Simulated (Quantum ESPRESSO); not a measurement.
# Energy of MnS along an even scaling of the cell

System: MnS (F-43m, 2 atoms in the cell).
Method: Kohn-Sham DFT of a periodic cell, PBEsol, GBRV 1.5 PBEsol, spin-polarised (Quantum ESPRESSO 7.5).

The 5 runs differ only in the geometry, by an even scaling of the cell at fixed fractional positions. The structure derives from a Materials Project entry.

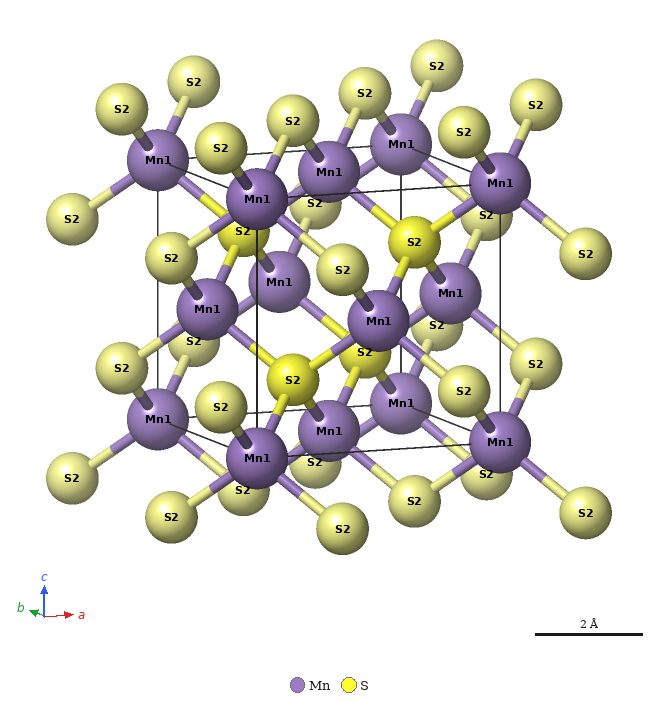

Figure 1. The structure of run 3 (ball-and-stick view of the cell 4 times as large as that of the calculation, set on its symmetry axes, seen slightly off an axis; neighbours outside the cell are drawn fainter; atoms are numbered from 1 in the order of the input). An atom can appear more than once, as a periodic image.

**Input of run 3**
```
&CONTROL
  calculation = 'scf'
  prefix = 'pwscf'
  outdir = './tmp'
  pseudo_dir = './pseudo'
  tprnfor = .true.
  tstress = .true.
  disk_io = 'nowf'
/
&SYSTEM
  ibrav = 0
  nat = 2
  ntyp = 2
  ecutwfc = 45
  ecutrho = 360
  nbnd = 20
  occupations = 'smearing'
  smearing = 'fd'
  degauss = 0.00367493
  nspin = 2
  starting_magnetization(1) = 0.2667
  starting_magnetization(2) = 0
/
&ELECTRONS
  conv_thr = 4d-10
  electron_maxstep = 120
  mixing_beta = 0.3
/
ATOMIC_SPECIES
Mn    54.9380 mn_pbesol_v1.5.uspp.F.UPF
S     32.0600 s_pbesol_v1.4.uspp.F.UPF
CELL_PARAMETERS angstrom
   0.0000000000    2.4568624933    2.4568624933
   2.4568624933    0.0000000000    2.4568624933
   2.4568624933    2.4568624933    0.0000000000
ATOMIC_POSITIONS crystal
Mn     0.0000000000    0.0000000000    0.0000000000
S      0.7500000000    0.7500000000    0.7500000000
K_POINTS automatic
9 9 9 0 0 0
```

Command:
```bash
OMP_NUM_THREADS=1 mpirun -n 2 pw.x -nk 2 -in pw.in > pw.out
```

Lattice vectors (Å) and fractional positions of run 3:
```
   0.000000    2.456862    2.456862
   2.456862    0.000000    2.456862
   2.456862    2.456862    0.000000
Mn  0.000000  0.000000  0.000000
S   0.750000  0.750000  0.750000
```

Run 2 differs from it as follows:
```diff
-   0.0000000000    2.4568624933    2.4568624933
-   2.4568624933    0.0000000000    2.4568624933
-   2.4568624933    2.4568624933    0.0000000000
+   0.0000000000    2.4400341398    2.4400341398
+   2.4400341398    0.0000000000    2.4400341398
+   2.4400341398    2.4400341398    0.0000000000
```

**Results, with one run withheld**

| run | volume per atom (Å³) | free energy per atom, from the lowest run given (meV) | pressure (GPa) |
| --- | --- | --- | --- |
| 1 | 14.225 | 11.97 | 6.59 |
| 2 | 14.527 | ? | ? |
| 3 | 14.830 | 0.00 | −0.27 |
| 4 | 15.133 | 3.08 | −3.17 |
| 5 | 15.435 | 11.33 | −5.77 |

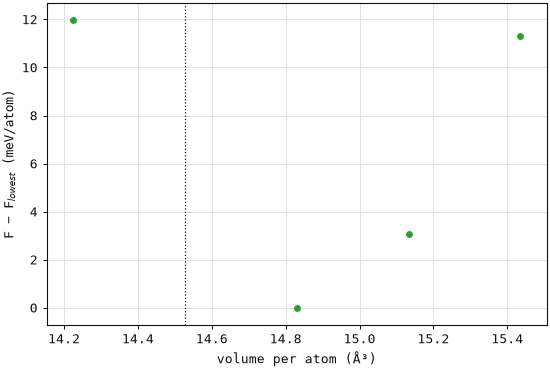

Figure 2. Free energy per atom of the runs given; the dotted line marks run 2.

Estimate the energy of run 2 from the others.

A quadratic polynomial in V^(−2/3) (the Birch–Murnaghan form), fitted to the 4 runs given, misses them by at most 0.02 meV per atom. With x = V^(−2/3) − 0.16519 Å⁻², it reads F = 0.19364 − 652.69 x + 5.7208e+05 x² (meV per atom). At run 2 it gives 2.79 meV per atom, and the run itself gives 2.87. The slope of the fit gives a pressure −dF/dV of 3.11 GPa there, and the run prints 2.88 GPa. The two needn't agree exactly: the fit is approximate, and the printed stress carries an error of its own. The fit has its minimum at 14.818 Å³ per atom, where V d²F/dV² gives 151 GPa: the bulk modulus at this level, since symmetry fixes the shape and the positions.

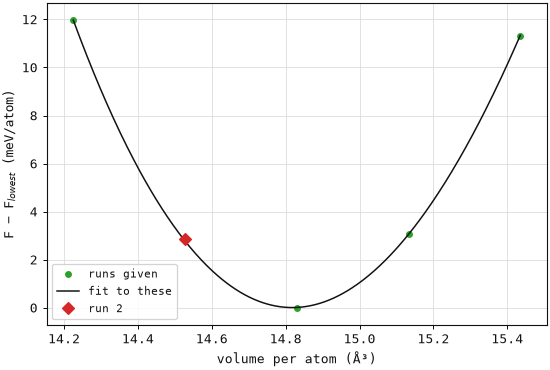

Figure 3. The fit and the withheld run.

**Some lines of the output (run 2)**
```
[...]
     total energy              =    -235.14147859 Ry
     total energy              =    -235.14144697 Ry
     total energy              =    -235.14149102 Ry
     total energy              =    -235.14149090 Ry
     total energy              =    -235.14149118 Ry
     total energy              =    -235.14149121 Ry
     total energy              =    -235.14149076 Ry
     total energy              =    -235.14149101 Ry
     total energy              =    -235.14149111 Ry
     the Fermi energy is    12.1794 ev
!    total energy              =    -235.14149117 Ry
     The total energy is F=E-TS. E is the sum of the following terms:
     Computing stress (Cartesian axis) and pressure
          total   stress  (Ry/bohr**3)                   (kbar)     P=       28.83
```

Cost: 5 timed runs behind this (PBEsol single point; inputs of 2 atoms) took 53 s to 1.7 min of wall time each (median 85 s), on 2 MPI ranks of Intel Xeon 6975P-C (Granite Rapids) or Intel Xeon at 2.5 GHz (Skylake/Cascade Lake). The hosts were shared, so the times are rough.
